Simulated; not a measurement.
The structure in question:

```cif
data_structure
_symmetry_space_group_name_H-M 'P 63/m m c'
_symmetry_Int_Tables_number 194
_cell_length_a 4.0787
_cell_length_b 4.0787
_cell_length_c 18.2159
_cell_angle_alpha 90.000
_cell_angle_beta 90.000
_cell_angle_gamma 120.000
_cell_volume 262.44
loop_
_atom_site_label
_atom_site_type_symbol
_atom_site_symmetry_multiplicity
_atom_site_Wyckoff_symbol
_atom_site_fract_x
_atom_site_fract_y
_atom_site_fract_z
_atom_site_occupancy
In1 In 4 f 0.33333 0.66667 0.17247 1
Se1 Se 4 f 0.33333 0.66667 0.60232 1
```

**Before looking at a picture, describe the arrangement of atoms.**

This is InSe. Its lattice is primitive hexagonal, its space group P6_3/mmc (No. 194). One cell contains 4 In, 4 Se, 8 atoms in all. Each In atom has three Se and one In in a distorted tetrahedral arrangement (2.68 Å to Se, 2.82 Å to In) around it. The coordination shell of Se holds three In in a trigonal pyramidal arrangement at 2.68 Å. The contacts within bonding distance build InSe layers parallel to (001).

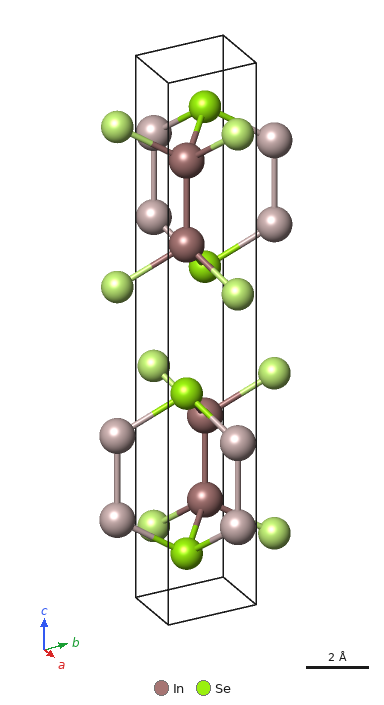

The figure gives a ball-and-stick picture of the atoms, viewed slightly off an axis. The wireframe shows the conventional unit cell. The first bonded neighbours in the surrounding cells are also shown, in fainter colours.

It goes back to a structure based on an entry of the Crystallography Open Database. It was relaxed at fixed volume with DFT PBE, scalar-relativistic, plane waves, PAW.

A run of the PBE fixed-volume relaxation behind this (8 atoms in its input) took 3.9 min of wall time on one thread of Intel Xeon Platinum 8375C (Ice Lake), with a peak memory of 0.89 GiB. Command: `dft run input.yaml --threads 1 --pin off --max-ram 2560MiB --backend cpu --events-out ev --progress --plain --runs-dir out`. The host was shared, and the program was a development build.
